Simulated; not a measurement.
This input was run:

```yaml
crystal:
  lattice:
    - [4.15, 0.0, 0.0]
    - [-2.075, 3.5940054257, 0.0]
    - [0.0, 0.0, 6.737]
  atoms:
    - { symbol: Cd, position: [0.6666666667, 0.3333333333, 0.5] }
    - { symbol: Cd, position: [0.3333333333, 0.6666666667, 0.0] }
    - { symbol: S, position: [0.6666666667, 0.3333333333, 0.875] }
    - { symbol: S, position: [0.3333333333, 0.6666666667, 0.375] }
kpoints:
  mp_grid: { grid: [7, 7, 4] }
  band_path:
    path:
      - [0.0, 0.0, 0.0]
      - [0.5, 0.0, 0.0]
      - [0.3333333333, 0.3333333333, 0.0]
      - [0.0, 0.0, 0.0]
      - [0.0, 0.0, 0.5]
      - [0.5, 0.0, 0.5]
      - [0.3333333333, 0.3333333333, 0.5]
      - [0.0, 0.0, 0.5]
    npoints: 6
scf:
  occupations: { method: fermi_dirac, width: 0.05 }
hamiltonian:
  xc: r2scan
  pseudopotentials: { kind: all_electron, lapw: { basis_error: 0.002 } }
output:
  forces: true
  stress: true
  eigenvalues: true
```

System: wurtzite CdS, space group P6_3mc (No. 186), 4 atoms in the cell.

r2SCAN, all-electron LAPW, no spin polarisation, no spin-orbit coupling, 7×7×4 k mesh, Fermi-Dirac smearing of 0.05 eV.

Predict the main features of the band structure. The path is Γ–M–K–Γ–A–L–H–A.

The material is gapped. The gap along this path is 1.66 eV and direct: both edges lie at Γ. Two bands meet at the valence-band top at Γ: it is doubly degenerate (spin aside). The next level lies only 0.04 eV lower. The direct gaps are 1.66 eV at Γ, 3.70 eV at A and 5.21 eV at L.

LDA, GGA and most meta-GGA functionals understate gaps.

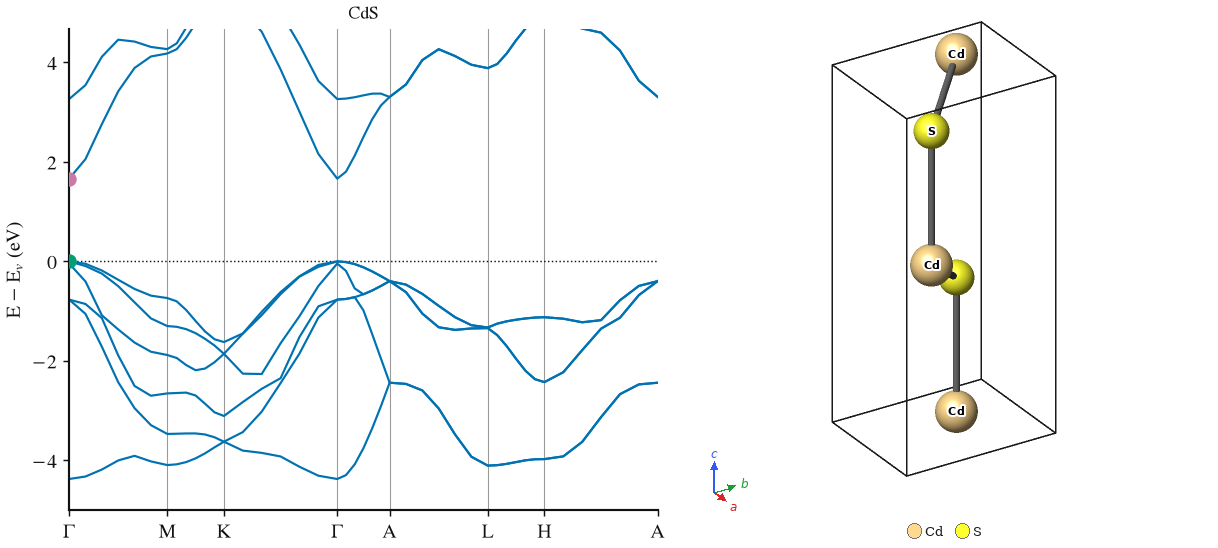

Band structure, beside the structure. Energies are counted from the top of the valence band. The path runs straight from each named point to the next. The path has few k points, so lines between them are rough.

A run of the r2SCAN band structure behind this (4 atoms in its input) took 18 s on 2 threads of Intel Xeon at 2.6 GHz (Ice Lake), with a peak memory of 0.51 GiB. The command was `dft run input.yaml --threads 2 --pin off --max-ram 6144MiB --backend cpu --events-out ev --progress --plain --runs-dir out`. The host was shared, and the program was a development build.
